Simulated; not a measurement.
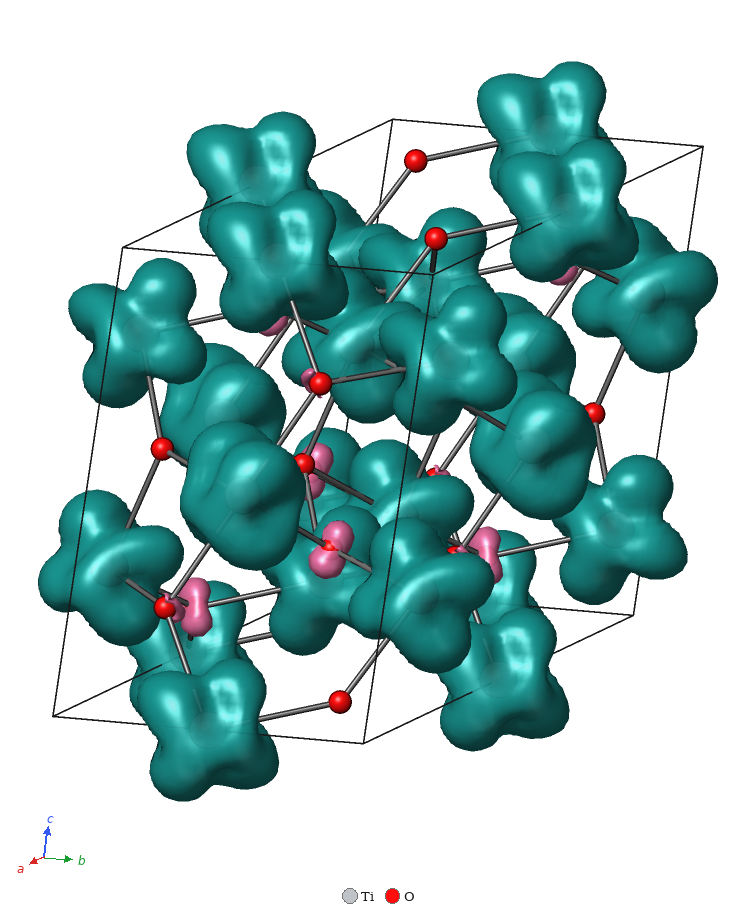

Figure. Ti3O5. Isosurfaces of the spin density (up minus down) at +0.04 (teal) and −0.04 e/Å³ (pink), seen slightly off an axis. Sticks mark near contacts.

Space group C2/c; spin-polarised.

Method: DFT r2SCAN, scalar-relativistic, plane waves, PAW.

Core electrons are frozen (PAW), and the valence fields are smoothed inside the atomic spheres.

Which atoms carry the moments, and with what signs?

Answer. The largest spin moments sit on Ti: +0.5 μB (×12) in one cell of 32 atoms: parallel main moments (a ferromagnetic arrangement) in this solution. The cell of the calculation (16 atoms) carries 4.0 μB of net spin moment.

The r2SCAN cell relaxation behind this took 40 min (wall time) on 4 threads of Intel Xeon at 2.5 GHz (Skylake/Cascade Lake). Shared host; development build.
